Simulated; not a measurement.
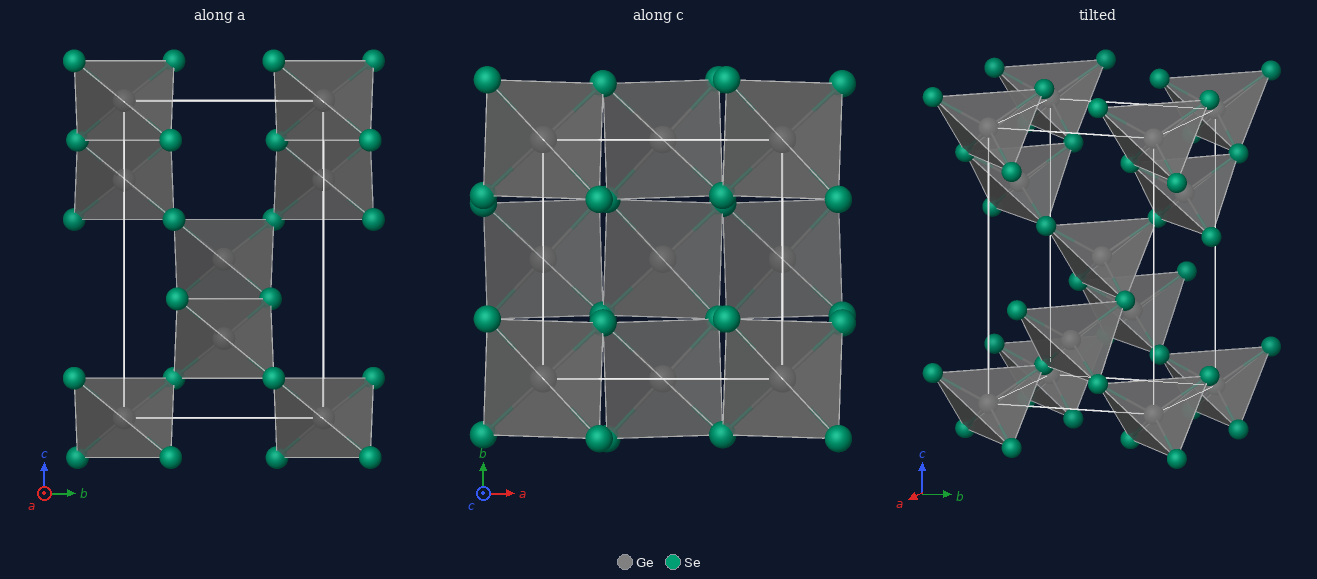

This polyhedral model is shown along the a axis, along the c axis and slightly off an axis. The parallelepiped is the conventional unit cell. A few atoms beyond the faces are included. Cell: a = 6.006 Å, b = 6.006 Å, c = 9.554 Å, α = 90.00°, β = 90.00°, γ = 90.00°.

Its composition is GeSe2. It takes space group I-42d (No. 122) on a body-centred tetragonal lattice. Atoms per cell: 12 (4 Ge, 8 Se). The polyhedra are GeSe4 tetrahedra; they share corners. The Ge atoms are each bonded to four Se in a distorted tetrahedral arrangement at about 2.4 Å. The Se atoms are each bonded to two Ge in a bent arrangement at about 2.4 Å. The bonds build a three-dimensional framework.

The initial geometry was a structure based on an entry of the Crystallography Open Database. The cell was then strained or its atoms displaced on purpose. It was set up as input for a calculation with the program.
